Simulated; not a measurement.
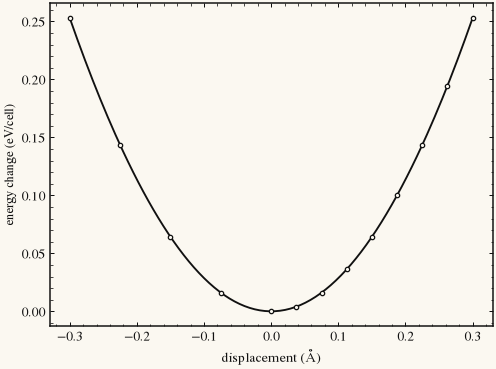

Method: all atoms of one element of a crystal moved along a line, all else fixed, by plane-wave density functional theory with PAW datasets, free energies less that of the undisturbed cell; scalar-relativistic. Level: r2SCAN, no spin polarisation.

wave cutoff 500 eV; k mesh 12×12×12; occupations Gaussian; smearing width 0.15 eV; k shift (0, 0, 0) (mesh steps); start as given; moved element Ba; direction (0, 0, 1) (Cartesian unit vector).

Starting cell:
```xyz
3
Lattice="1.9954 1.1520 7.3597 -1.9954 1.1520 7.3597 0.0000 -2.3041 7.3597" Properties=species:S:1:pos:R:3 pbc="T T T"
Ba    0.0000    0.0000    5.8929
Ba    0.0000    0.0000   16.1861
N     0.0000    0.0000    0.0000
```

Caption: Energy change against displacement for Ba₂N, space group R-3m (No. 166).

The points at displacement −0.225, −0.075, 0.15 and 0.3 follow from computed ones by symmetry.

The energy rises on both sides of the starting structure, which is therefore the lowest of these points. The energy change is 0.2528 eV/cell at displacement −0.3000 Å and 0.2528 eV/cell at 0.3000 Å; the lowest computed point is at displacement 0.0000 Å (0.0000 eV/cell), and no other minimum shows. The harmonic force constant k (E = k x²/2 near the start) is 5.74 eV/Å².

Note: no spin polarisation, a magnetic state may lie lower; reference crystal is not relaxed.

Time and hardware: 8 of the runs behind this (r2SCAN single point; inputs of 3 atoms) needed 85 s to 2.2 min of wall time each (median 88 s), on one thread of Arm Neoverse V1. Launch command: `dft run input.yaml --threads 1 --pin off --max-ram 2560MiB --backend cpu --events-out ev --progress --plain --runs-dir out`. The hosts were shared, so the times are rough. The program was a development build.
